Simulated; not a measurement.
Take the following structure.

```cif
data_structure
_symmetry_space_group_name_H-M 'P 1'
_symmetry_Int_Tables_number 1
_cell_length_a 3.1881
_cell_length_b 3.1881
_cell_length_c 23.8958
_cell_angle_alpha 90.000
_cell_angle_beta 90.000
_cell_angle_gamma 120.000
_cell_volume 210.33
loop_
_atom_site_label
_atom_site_type_symbol
_atom_site_fract_x
_atom_site_fract_y
_atom_site_fract_z
_atom_site_occupancy
Hf1 Hf 0.00000 0.00000 0.00093 1
Hf2 Hf 0.00000 0.00000 0.22309 1
Hf3 Hf 0.66667 0.33333 0.11044 1
N1 N 0.33333 0.66667 0.27915 1
N2 N 0.33333 0.66667 0.16417 1
Hf4 Hf 0.66667 0.33333 0.33426 1
Hf5 Hf 0.66667 0.33333 0.55642 1
Hf6 Hf 0.33333 0.66667 0.44377 1
N3 N 0.00000 0.00000 0.61248 1
N4 N 0.00000 0.00000 0.49750 1
Hf7 Hf 0.33333 0.66667 0.66759 1
Hf8 Hf 0.33333 0.66667 0.88975 1
Hf9 Hf 0.00000 0.00000 0.77711 1
N5 N 0.66667 0.33333 0.94582 1
N6 N 0.66667 0.33333 0.83083 1
```

Q: Describe what this structure looks like.

A: The structure is one of Hf3N2. It is rhombohedral (trigonal R), space group R3m (No. 160). Content of the cell: 9 Hf, 6 N (Z = 3). Within bonding distance, the neighbour counts come to Hf 15 to 18 (mean 16.0) and N 6.

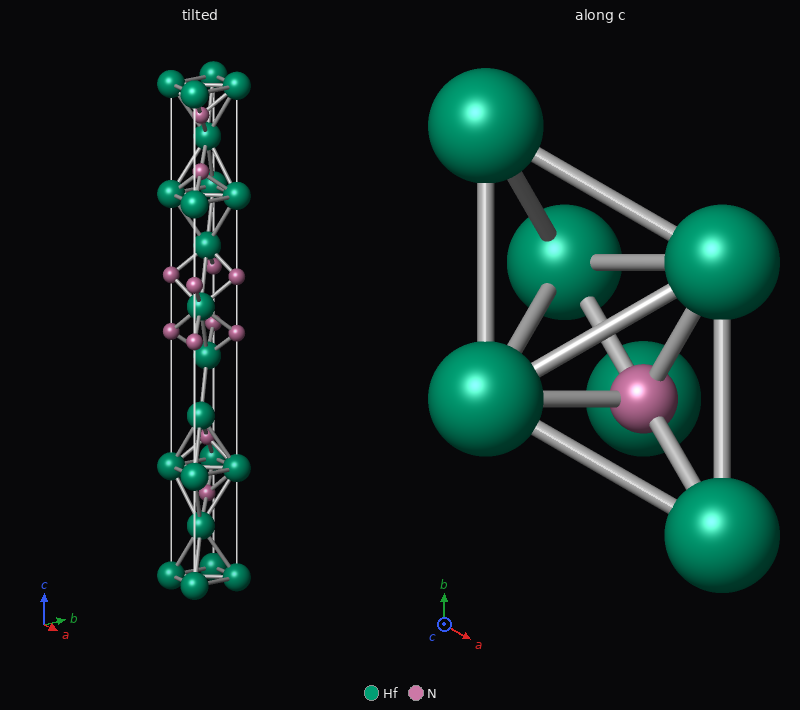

Ball-and-stick drawing of the structure, looking slightly off an axis and along the c axis. Atoms at the boundary of the conventional unit cell (the box) are drawn once for each face, edge or corner they touch. Colours: hafnium teal, nitrogen pink.

It derives from a structure listed in the Materials Project. Earlier steps of the study, as a rule a relaxation of our own, may have changed the cell and positions, so they can lie some per cent off the listed ones. The program was used for an electronic-structure calculation on it.

At this level of theory the run's own cell isn't at rest (stretched, at -6 GPa), so its distances can differ from those at equilibrium, the more so the softer the solid.

A run of the PBEsol single point behind this (5 atoms in its input) needed 11 s on one thread of Intel Xeon Platinum 8259CL (Skylake/Cascade Lake), with a peak memory of 0.42 GiB. Launch command: `dft run input.yaml --threads 1 --pin off --max-ram 2560MiB --backend cpu --events-out ev --progress --plain --runs-dir out`. The host was shared, so the time is rough. The program was a development build.
